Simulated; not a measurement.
**Ru: 5 runs along one coordinate**

System: Ru (2 atoms in the cell).
Method: DFT PBEsol, scalar-relativistic, plane waves, PAW, no spin polarisation.

The 5 runs differ only in the geometry, by a shift of atoms along one path in a fixed cell. The shift s is measured from run 3: Ru1 moves along the Cartesian direction (0.00, 1.00, 0.00). The structure derives from an entry of the Crystallography Open Database.

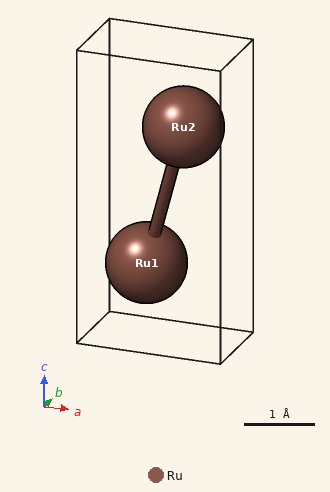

Figure 1. The structure of run 3 (ball-and-stick view of the cell of the calculation, seen slightly off an axis; atoms are numbered from 1 in the order of the input). An atom can appear more than once, as a periodic image.

### Input of run 3
```yaml
crystal:
  lattice:
    - [2.7057993342, 0.0, 0.0]
    - [-1.3528996671, 2.343290961, 0.0]
    - [0.0, 0.0, 4.2819]
  atoms:
    - { symbol: Ru, position: [0.3333333333, 0.6666666667, 0.2266458815] }
    - { symbol: Ru, position: [0.6666666667, 0.3333333333, 0.75] }
basis:
  ecutwfc: 420
kpoints:
  mp_grid: { grid: [24, 24, 12] }
hamiltonian:
  xc: pbesol
scf:
  occupations: { method: gaussian, width: 0.15 }
output:
  forces: true
  stress: true
  eigenvalues: true
```

Command:
```bash
dft run input.yaml --threads 1 --pin off --max-ram 2560MiB --backend cpu --events-out ev --progress --plain --runs-dir out
```

Lattice vectors (Å) and fractional positions of run 3:
```
   2.705799    0.000000    0.000000
  -1.352900    2.343291    0.000000
   0.000000    0.000000    4.281900
Ru  0.333333  0.666667  0.226646
Ru  0.666667  0.333333  0.750000
```

Run 2 differs from it as follows:
```diff
-    - { symbol: Ru, position: [0.3333333333, 0.6666666667, 0.2266458815] }
+    - { symbol: Ru, position: [0.3119958209, 0.6239916418, 0.2266458815] }
```

### Results, with one run withheld

```tsv
run	shift s of Ru1 (Å)	free energy per atom, from the lowest run given (meV)	pressure (GPa)	force along the path (eV/Å)
1	−0.2000	73.12	−2.62	1.459
2	−0.1000	?	?	?
3	0.0000	0.00	−4.44	0.000
4	0.1000	17.85	−3.92	−0.696
5	0.2000	68.17	−2.38	−1.307
```

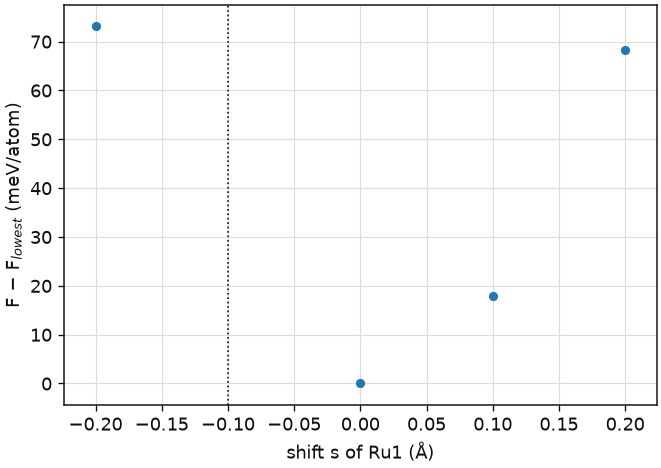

Figure 2. Free energy per atom of the runs given; the dotted line marks run 2.

Estimate the energy of run 2 from the others.

A quadratic polynomial in the coordinate, fitted to the 4 runs given, misses them by at most 0.83 meV per atom. With x = s − 0.0250, it reads F = 1.4346 + 76.32 x + 1753.2 x² (meV per atom). At run 2 it gives 19.29 meV per atom, and the run itself gives 18.50. The slope of the fit gives a force −dF/ds of 0.724 eV/Å along the path (summed over the atoms that move), and the printed forces give 0.732 eV/Å. The fit has its minimum at s = 0.0032 Å.

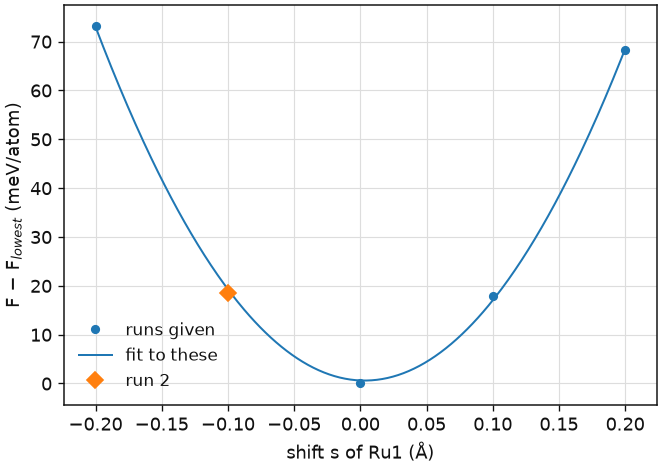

Figure 3. The fit and the withheld run.

### Output, shortened to warnings, some set-up lines, iterations and results (run 2)
```
Basis set: ecut = 420 eV, 537 PW (Γ), exchange–correlation on 40×40×60 points (8 copies of the dense FFT grid, shifted against one another)
Symmetry: 4 space group operations
k-points: 1814 of 6912
Initial density: superposition of atomic densities (neutral atoms: chi_scale 0, normalization atom), corrected by the library's trained network
[...]
SCF iter   1: F=—  HF=-11632.914991 eV  |F-HF|=—  |Δ(HF+E_count)|=         —  Δρ=1.08e-2  dr2=1.98e-2  ethr=1.77e-3  ⟨swp⟩=5.0  Hψ=141507  notcnv=0
SCF iter   2: F=—  HF=-11632.911918 eV  |F-HF|=—  |Δ(HF+E_count)|=   3.07e-3  Δρ=5.61e-3  dr2=4.98e-3  ethr=6.19e-5  ⟨swp⟩=2.6  Hψ=63929  notcnv=0
SCF iter   3: F=—  HF=-11632.910986 eV  |F-HF|=—  |Δ(HF+E_count)|=   9.32e-4  Δρ=3.84e-4  dr2=2.39e-5  ethr=1.56e-5  ⟨swp⟩=2.0  Hψ=50603  notcnv=0
SCF iter   4: F=—  HF=-11632.911009 eV  |F-HF|=—  |Δ(HF+E_count)|=   2.22e-5  Δρ=2.85e-4  dr2=6.28e-5  ethr=7.47e-8  ⟨swp⟩=2.0  Hψ=65718  notcnv=0
SCF iter   5: F=—  HF=-11632.910993 eV  |F-HF|=—  |Δ(HF+E_count)|=   1.61e-5  Δρ=5.96e-5  dr2=1.30e-6  ethr=7.47e-8  ⟨swp⟩=2.1  Hψ=53328  notcnv=0
SCF iter   6: F=-11632.910992 eV  HF=-11632.910992 eV  |F-HF|=4.99e-9  |Δ(HF+E_count)|=   3.17e-7  Δρ=9.09e-6  dr2=9.85e-9  ethr=3.13e-10  ⟨swp⟩=3.4  Hψ=155921  notcnv=0
SCF 1 converged in 6 iterations: F = -11632.910992 eV  dr2 = 9.85e-9
SCF converged after 6 iterations
Free energy (F): -11632.910992 eV
Harris-Foulkes:  -11632.910992 eV  (|F-HF|=4.99e-9)
Internal energy: -11632.890367 eV  (E = F + TS)
E sigma→0 (E₀):  -11632.900680 eV
Entropy (-TS):   -0.020625 eV (-10.313 meV/atom)
Fermi energy:    23.414411 eV
--- Per-component energies (eV) ---
  E_band       = -110.196251
  E_kinetic    = 1028.400321
  E_local      = -2532.053433  (includes V_loc(G=0)·N_el)
  E_nonlocal   = 689.425687
  E_hartree    = 813.169255
  E_xc         = -379.149931
  E_vxc        = -477.631766  (∫ρ·V_xc dr)
  E_paw        = -6798.783795  (= ΣΔE_a)
  E_vpaw       = -444.675527  (= ΣTr[D̂ρ^β])
  E_aug_tail   = -0.000386  (compensation charges beyond the density's cutoff)
  E_ewald      = -4454.404676
  E_core_change = 0.506592  (= ΣΔE_core)
  E_smearing   = -0.020625  (= −TS)
  E_closure    = -0.000000  (closes the sum)
  Σ components = -11632.910992   (vs F -11632.910992, Δ=0.00e0)
--- Forces (eV/Å), atoms counted from 1 ---
  atom   1  Ru     0.00000000     0.73225638     1.19185996
  atom   2  Ru     0.00000000    -0.73225638    -1.19185996
  max |Σ_I F_I| component: 0.00e0 eV/Å
--- Stress (GPa, compression-positive) ---
       -2.891824       0.000000       0.000000
        0.000000      -6.333484       1.517371
        0.000000       1.517369      -2.637547
  P = ⅓ Tr σ = -3.9543 GPa (-39.543 kbar)
```

Time and hardware: 5 timed runs behind this (PBEsol single point; inputs of 2 atoms) needed 11 to 28 s of wall time each (median 27 s), on one thread of Intel Xeon Platinum 8488C (Sapphire Rapids). The hosts were shared, and the program was a development build.
